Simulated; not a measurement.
System: zincblende BeSe, space group F-43m (No. 216), 2 atoms in the primitive cell, relaxed with r2SCAN; cubic a = 5.162 Å. Run without spin-orbit coupling: HSE06, built-in PAW set, 6×6×6 k mesh, 420 eV cutoff, fixed occupations. Run with it: HSE06, built-in PAW set, 6×6×6 k mesh, 420 eV cutoff, fixed occupations. Neither carries moments.

Without spin-orbit coupling the direct gap is 5.38 eV at Γ.

**What does spin-orbit coupling change near the gap?**

The threefold valence top at Γ (six states with spin) splits into a fourfold level on top and a twofold one 0.47 eV below it, the split-off level. The vertical gap goes from 5.38 to 5.22 eV at Γ. A third of the splitting is 0.16 eV, which accounts for the change at Γ: the fourfold level rises by about that much. The smallest gap over all k points computed narrows from 3.49 eV (valence top at Γ, conduction bottom at X) to 3.34 eV.

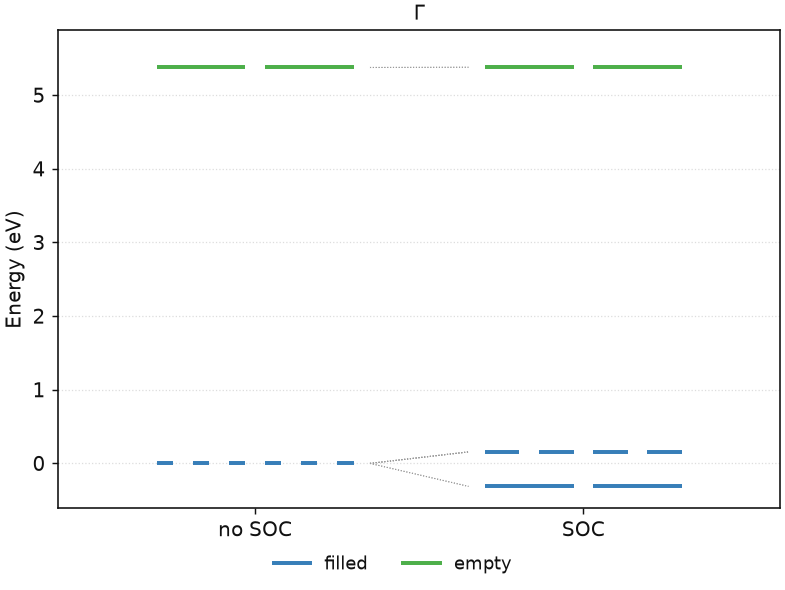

Levels at Γ, each bar one state with spin counted. Zero is the valence top without spin-orbit coupling, and the two sets are aligned on the mean of the six top valence states at Γ.

The PAW data sets were made with another functional.

Cost: of two timed runs behind this (inputs of 2 atoms), the shorter needed 1.8 min of wall time and the longer 1.9 min, on one NVIDIA H100 GPU, with 2 threads of AMD EPYC 7R13 (Zen 3). For example: HSE06 single point, 1.8 min. The hosts were shared, so the times are rough. The program was a development build.
